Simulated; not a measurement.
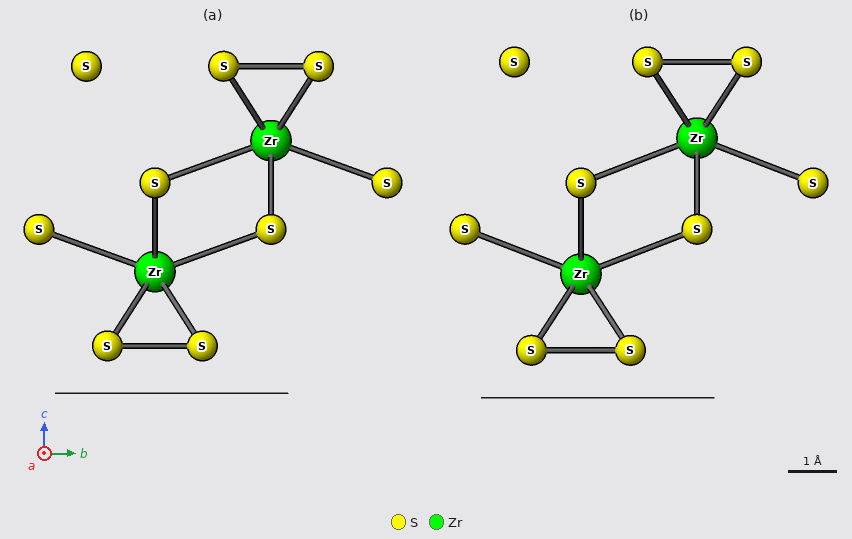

The structure of a slab of composition ZrS3 before (left) and after (right) a relaxation, at one scale.

The picture is a ball-and-stick view of the 2 × 1 repeat of the cell, outlined in the plane, without the vacuum, seen along the a axis.

Case: biaxial strain -0.040, atoms relaxed.

The calculation used DFT PBE+D3(BJ), scalar-relativistic, plane waves, PAW.

Input
```yaml
crystal:
  lattice:
    - [3.4659618393, 0.0, 0.0]
    - [0.0, 4.8967973077, 0.0]
    - [0.0, 0.0, 37.8628839731]
  atoms:
    - { symbol: S, position: [0.25, 0.6326481112, 0.4220561839] }
    - { symbol: S, position: [0.25, 0.2235729862, 0.4221135857] }
    - { symbol: Zr, position: [0.75, 0.4283282063, 0.4635193372] }
    - { symbol: S, position: [0.75, 0.9283398348, 0.4870237254] }
    - { symbol: S, position: [0.25, 0.428408891, 0.5129762746] }
    - { symbol: Zr, position: [0.25, 0.9284205195, 0.5364806628] }
    - { symbol: S, position: [0.75, 0.1331757396, 0.5778864143] }
    - { symbol: S, position: [0.75, 0.7241006146, 0.5779438161] }
  periodic: [true, true, false]
basis:
  ecutwfc: 420
kpoints:
  mp_grid: { grid: [8, 6, 1] }
  band_path:
    path:
      - [0, 0, 0]
      - [0.5, 0, 0]
      - [0.5, 0.5, 0]
      - [0, 0.5, 0]
      - [0, 0, 0]
      - [0.5, 0.5, 0]
    npoints: 8
hamiltonian:
  xc: pbe
  dispersion: d3bj
scf:
  occupations: { method: gaussian, width: 0.02 }
output:
  forces: true
  stress: true
  eigenvalues: true
relax:
  adjacent_minimum: "off"
  f_tol: 0.01
  max_steps: 40
```

Launched with:
```bash
dft run input.yaml --threads 2 --pin off --max-ram 5120MiB --backend cpu --events-out ev --progress --plain --runs-dir out
```

Question: Describe what moved and what it gained.

Answer: Over 4 geometry steps the energy falls by 0.208 eV per cell of the calculation. The largest force component goes from 1.6 to 0.00038 eV/Å. The largest moves relative to the layer's centre, 0.10 Å, are those of S1, S2, S7 and S8. S2 goes at 25° to the normal (−c side). By element the largest moves are S 0.10 Å, Zr 0.05 Å. The lattice vectors keep their values. Some distances before and after: S1–S2 2.003 → 2.090 Å, S1–Zr3 2.543 → 2.585 Å, S4–Zr6 2.551 → 2.589 Å, S5–Zr6 2.605 → 2.625 Å. Among the angles between lasting bonds that change: Zr3–S4–Zr3 140.0° → 137.8°.

The PBE+D3(BJ) relaxation behind this (8 atoms in its input) took 61 s of wall time on 2 threads of Intel Xeon 6975P-C (Granite Rapids), with a peak memory of 1 GiB. The host was shared, and the program was a development build.
